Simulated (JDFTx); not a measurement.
# I: 7 runs along one coordinate

System: I (Cmce, 4 atoms in the cell).
Method: Kohn-Sham DFT of a periodic cell, PBEsol, PseudoDojo-SR-PBEsol-0.4.1-standard, no spin polarisation (JDFTx 1.7.0 (patched build)).

The 7 runs differ only in the geometry, by an even scaling of the cell at fixed fractional positions. The structure derives from an entry of the Crystallography Open Database.

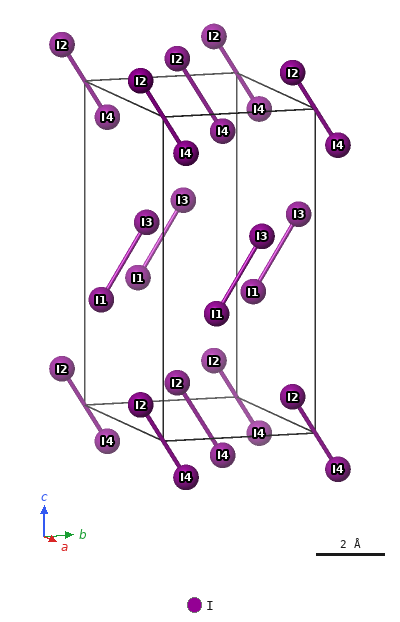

Figure 1. The structure of run 4 (ball-and-stick view of the cell 2 times as large as that of the calculation, set on its symmetry axes, seen slightly off an axis; atoms are numbered from 1 in the order of the input). An atom can appear more than once, as a periodic image.

**Input of run 4**
```
lattice \
    6.8692206034     6.8692206034     0.0000000000 \
   -4.5259318630     4.5259318630     0.0000000000 \
    0.0000000000     0.0000000000    18.5069194180
coords-type Lattice
ion I      0.6493000000     0.3507000000     0.3844000000 1
ion I      0.1493000000     0.8507000000     0.1156000000 1
ion I      0.3507000000     0.6493000000     0.6156000000 1
ion I      0.8507000000     0.1493000000     0.8844000000 1

ion-species pseudo/I.upf
elec-cutoff 35 280
elec-ex-corr gga-PBEsol
kpoint-folding 7 7 3
elec-smearing Fermi 0.0018374661
elec-n-bands 21
electronic-SCF nIterations 100 energyDiffThreshold 1e-09
electronic-minimize nIterations 30 energyDiffThreshold 1e-7
forces-output-coords Cartesian

dump-name run.$VAR
dump End Ecomponents EigStats BandEigs Kpoints Forces Stress
```

Command:
```bash
jdftx -c 1 -i I.in -o I.out
```

Run 6 differs from it as follows:
```diff
-    6.8692206034     6.8692206034     0.0000000000 \
-   -4.5259318630     4.5259318630     0.0000000000 \
-    0.0000000000     0.0000000000    18.5069194180
+    6.9596154513     6.9596154513     0.0000000000 \
+   -4.5854904280     4.5854904280     0.0000000000 \
+    0.0000000000     0.0000000000    18.7504594440
```

**Results, with one run withheld**

```tsv
run	volume per atom (Å³)	free energy per atom, from the lowest run given (meV)	pressure (GPa)	gap on the mesh (eV)
1	40.073	16.49	1.99	1.37
2	40.926	7.69	1.31	1.33
3	41.778	2.32	0.70	1.29
4	42.631	0.00	0.16	1.25
5	43.483	0.37	−0.31	1.20
6	44.336	?	?	?
7	45.189	8.00	−1.11	1.12
```

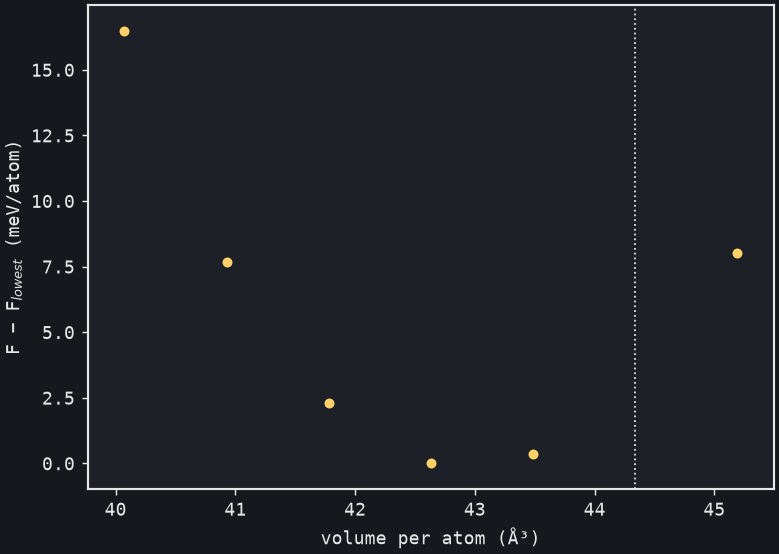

Figure 2. Free energy per atom of the runs given; the dotted line marks run 6.

Estimate the energy of run 6 from the others.

A cubic polynomial in V^(−2/3) (the Birch–Murnaghan form), fitted to the 6 runs given, misses them by under 0.01 meV per atom. With x = V^(−2/3) − 0.08238 Å⁻², it reads F = 0.57969 + 1819.9 x + 1.1242e+06 x² + 7.5122e+06 x³ (meV per atom). At run 6 it gives 3.13 meV per atom, and the run itself gives 3.13. The slope of the fit gives a pressure −dF/dV of −0.72 GPa there, and the run prints −0.73 GPa. The fit has its minimum at 42.929 Å³ per atom, where V d²F/dV² gives 24.4 GPa. Cell shape and fractional positions are held, so this is the stiffness under even scaling; the relaxed bulk modulus wasn't computed and can be far lower in a crystal of layers, chains or molecules like this one. The gap on the mesh goes, without turning, from 1.37 eV in run 1 to 1.12 eV in run 7; run 6 has 1.16 eV. These are gaps of this functional on this mesh, which can miss the band edges; they aren't the measured gap.

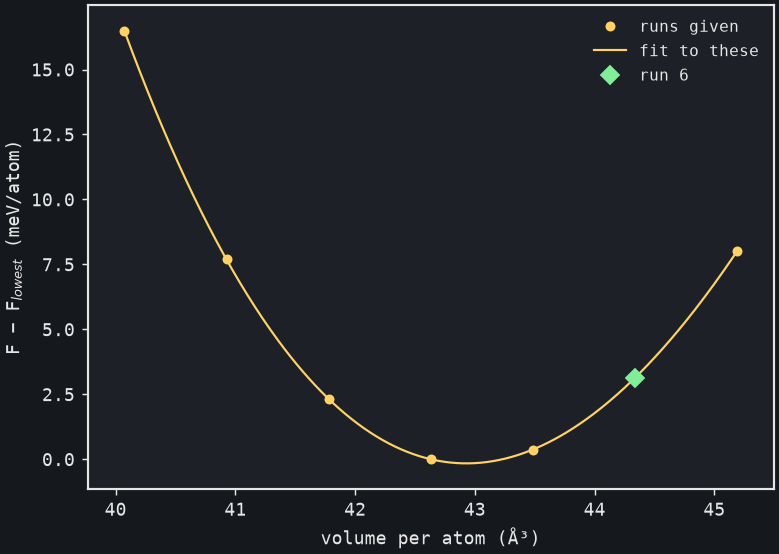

Figure 3. The fit and the withheld run.

**Some lines of the output (run 6)**
```
[...]
unit cell volume = 1196.78
     Etot =      -46.6092400404928924
        F =      -46.6092401128576981
	HOMO-LUMO gap: +0.042724
	Optical gap  : +0.045106 at state 0 ( [ +0.000000 +0.000000 +0.000000 ] spin 0 )
```

Time and hardware: 7 timed runs behind this (PBEsol equation of state; inputs of 4 atoms) took 8.3 to 11 min of wall time each (median 9.4 min), on one thread of AMD EPYC 7571. The hosts were shared with other jobs, which can slow a run.
